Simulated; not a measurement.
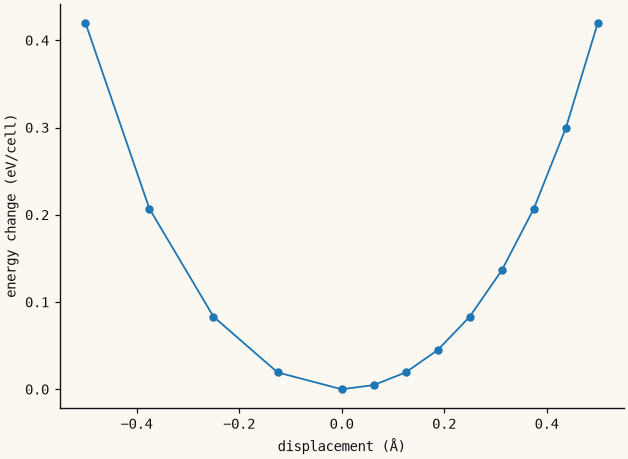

The picture above shows the energy change against displacement for TiAu, space group Pm-3m (No. 221).

The given structure:
```xyz
2
Lattice="3.2540 0.0000 0.0000 0.0000 3.2540 0.0000 0.0000 0.0000 3.2540" Properties=species:S:1:pos:R:3 pbc="T T T"
Ti    1.6270    1.6270    1.6270
Au    0.0000    0.0000    0.0000
```

Calculation: all atoms of one element of a crystal moved along a line, all else fixed, by plane-wave density functional theory with PAW datasets, free energies less that of the undisturbed cell, pressure positive in compression; scalar-relativistic. Level: PBEsol, no spin polarisation.

wave cutoff 420 eV; k mesh 14×14×14; occupations Gaussian; smearing width 0.15 eV; k shift (0, 0, 0) (mesh steps); start as given; moved element Au; direction (0.7071, 0.7071, 0) (Cartesian unit vector).

The points at displacement −0.375, −0.125, 0.25 and 0.5 follow from computed ones by symmetry.

From this curve and the settings, what does the calculation give for the force along the direction (sum over moved atoms) and pressure at the same points?

The force along the direction (sum over moved atoms) falls from 2.21 eV/Å at displacement −0.5000 Å to −2.21 eV/Å at 0.5000 Å, and changes sign near 0.00 Å. The pressure goes from 5.7 GPa at displacement −0.5000 Å to 5.7 GPa at 0.5000 Å, not monotonically, with a low of −4.9 GPa at 0.0000 Å, and changes sign near −0.34 Å and 0.35 Å.

```json
{"displacement (Å)": "-0.5000", "force along the direction (sum over moved atoms) (eV/Å)": "2.21", "pressure (GPa)": "5.7"}
{"displacement (Å)": "-0.3750", "force along the direction (sum over moved atoms) (eV/Å)": "1.29", "pressure (GPa)": "0.9"}
{"displacement (Å)": "-0.2500", "force along the direction (sum over moved atoms) (eV/Å)": "0.73", "pressure (GPa)": "-2.4"}
{"displacement (Å)": "-0.1250", "force along the direction (sum over moved atoms) (eV/Å)": "0.32", "pressure (GPa)": "-4.3"}
{"displacement (Å)": "0.0000", "force along the direction (sum over moved atoms) (eV/Å)": "0.00", "pressure (GPa)": "-4.9"}
{"displacement (Å)": "0.0625", "force along the direction (sum over moved atoms) (eV/Å)": "-0.15", "pressure (GPa)": "-4.7"}
{"displacement (Å)": "0.1250", "force along the direction (sum over moved atoms) (eV/Å)": "-0.32", "pressure (GPa)": "-4.3"}
{"displacement (Å)": "0.1875", "force along the direction (sum over moved atoms) (eV/Å)": "-0.51", "pressure (GPa)": "-3.5"}
{"displacement (Å)": "0.2500", "force along the direction (sum over moved atoms) (eV/Å)": "-0.73", "pressure (GPa)": "-2.4"}
{"displacement (Å)": "0.3125", "force along the direction (sum over moved atoms) (eV/Å)": "-0.98", "pressure (GPa)": "-0.9"}
{"displacement (Å)": "0.3750", "force along the direction (sum over moved atoms) (eV/Å)": "-1.29", "pressure (GPa)": "0.9"}
{"displacement (Å)": "0.4375", "force along the direction (sum over moved atoms) (eV/Å)": "-1.69", "pressure (GPa)": "3.1"}
{"displacement (Å)": "0.5000", "force along the direction (sum over moved atoms) (eV/Å)": "-2.21", "pressure (GPa)": "5.7"}
```

Note: no spin polarisation, a magnetic state may lie lower; reference crystal is not relaxed.

Run times: 9 of the runs behind this (PBEsol single point; inputs of 2 atoms) took 5.3 to 28 s of wall time each (median 27 s), on one thread of Arm Neoverse V1. Launch command: `dft run input.yaml --threads 1 --pin off --max-ram 2560MiB --backend cpu --events-out ev --progress --plain --runs-dir out`. The hosts were shared with other jobs. The program was a development build.
